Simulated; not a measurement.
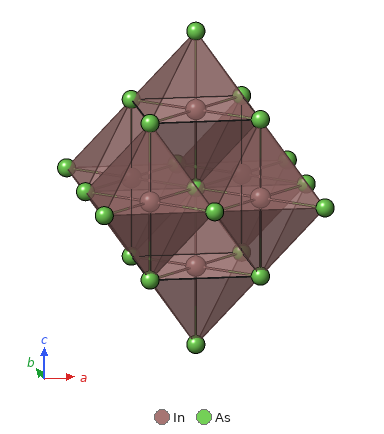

The crystal in a polyhedral representation, seen from a general direction. The lines enclose the conventional unit cell; boundary atoms appear with their images. Some atoms of the next cells are drawn as well.

Summary of the structure:

- The material is InAs.
- The symmetry is that of Immm (No. 71), on a body-centred orthorhombic lattice.
- It has 4 atoms to the cell (2 In, 2 As).
- The polyhedra are InAs6 octahedra; they share corners and edges.
- Each In atom has six As in an octahedral arrangement around it. Each As atom has six In in an octahedral arrangement around it.
- The bonds build a three-dimensional framework.

It goes back to a structure listed in the Materials Project. The cell was then strained or its atoms displaced on purpose. It was run through an electronic-structure code as a DFT input.

The r2SCAN single point behind this (2 atoms in its input) needed 13 s of wall time on one thread (processor not recorded). The program was a development build.
